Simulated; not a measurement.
```xyz
6
Lattice="3.1832 0.0000 0.0000 -1.5916 2.7567 0.0000 0.0000 0.0000 23.6688" Properties=species:S:1:pos:R:3 pbc="T T T"
W     1.5916    0.9189    8.5842
W     0.0000    1.8378   15.0846
S     1.5916    0.9189   16.6434
S     0.0000    1.8378   10.1435
S     1.5916    0.9189   13.5253
S     0.0000    1.8378    7.0254
```

Space group P-3m1; a cell that goes back to a database of computed crystals (as listed there, or changed since), not necessarily the ambient phase; not relaxed (largest force 0.4 eV/Å); computed pressure about −3 GPa in this cell.

Level of theory: Kohn-Sham DFT of a periodic cell, LDA, built-in PAW.

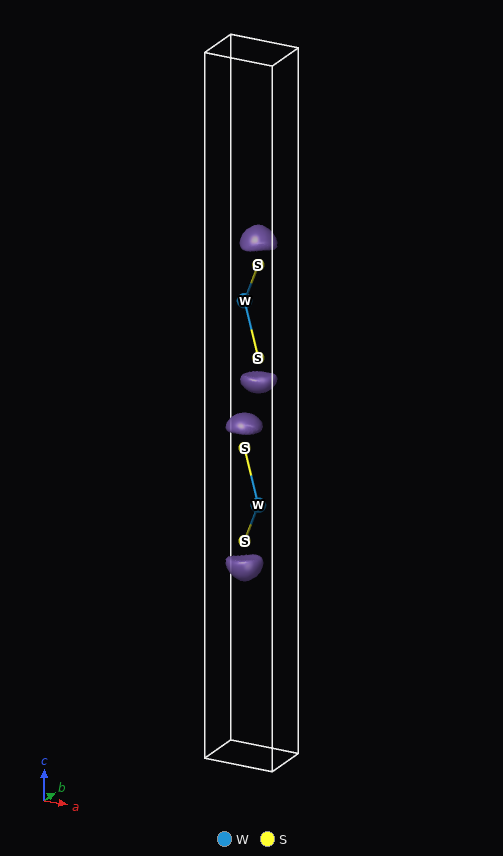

WS$_{2}$. Isosurface of the electron localisation function at 0.9 (purple), seen slightly off an axis. Core shells and regions of very low density are left out. Sticks mark near contacts.

Where are the electrons localised?

At this value the surface marks out four lobes on S, pointing away from the bonds (lone pairs), counted in one cell of 6 atoms. Regions shared between cells count once. Along the contacts the grid gives the following. W–S (2.41 Å): the ELF peaks at about 0.85 in the valence shell of S, 0.8 Å from its nucleus, and is about 0.50 at the midpoint.

Does the calculation make it a metal, or give it a gap?

It is gapped, with a Kohn–Sham gap of 1.6 eV on the k-point mesh (the band edges may lie off the mesh, which would make the gap smaller).

Timing: the LDA band structure behind this (6 atoms in its input) took 16 s of wall time on 2 threads of Arm Neoverse V2, with a peak memory of 0.77 GiB. Launch command: `dft run input.yaml --threads 2 --pin off --max-ram 5632MiB --backend cpu --events-out ev --progress --plain --runs-dir out`. The host was shared, and the program was a development build.
